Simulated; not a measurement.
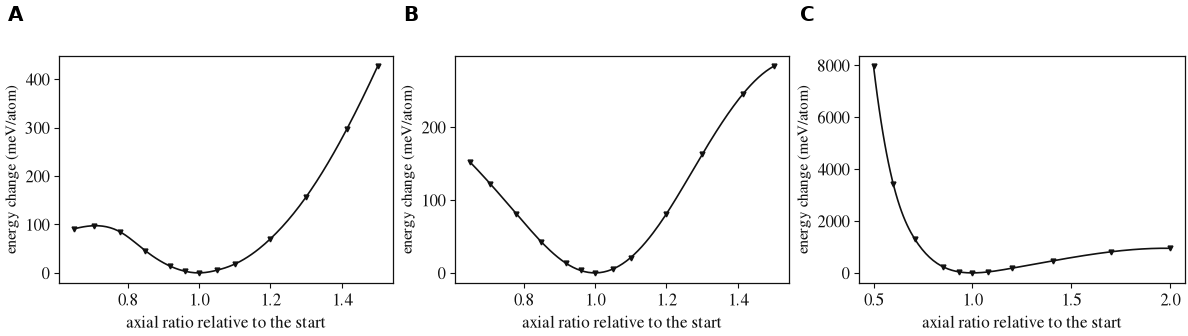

Each panel shows the energy change against relative axial ratio for one of these solids: Al, Fm-3m (No. 225), 16.6 Å³/atom, path tetragonal; AlRu, Pm-3m (No. 221), 13.4 Å³/atom, path trigonal; Sn, Fd-3m (No. 227), 34.2 Å³/atom, path tetragonal.

Calculation: deformation of a crystal at fixed volume, lengths along the axis scaled against those across it, fractional coordinates fixed, by plane-wave density functional theory with PAW datasets, free energies less that of the undisturbed cell, pressure positive in compression; scalar-relativistic. Level: PBE, no spin polarisation.

Match the panels to the solids.

A is Al (energy change from 0 meV/atom to 426 meV/atom); B is Sn (energy change from 0 meV/atom to 283 meV/atom); C is AlRu (energy change from 0 meV/atom to 7960 meV/atom).

For Al, limits of the calculation: reference crystal is not relaxed.

For AlRu, limits of the calculation: atoms far too close at some points of the scan; reference crystal is not relaxed.

For Sn, limits of the calculation: reference crystal is not relaxed.

Cost: 37 of the runs behind this (PBE single point) needed 1.9 to 27 s of wall time each (median 7 s), on one thread of various Intel Xeon processors. Launch command: `dft run input.yaml --threads 1 --pin off --max-ram 2560MiB --backend cpu --events-out ev --progress --plain --runs-dir out`. The hosts were shared, so the times are rough. The program was a development build.
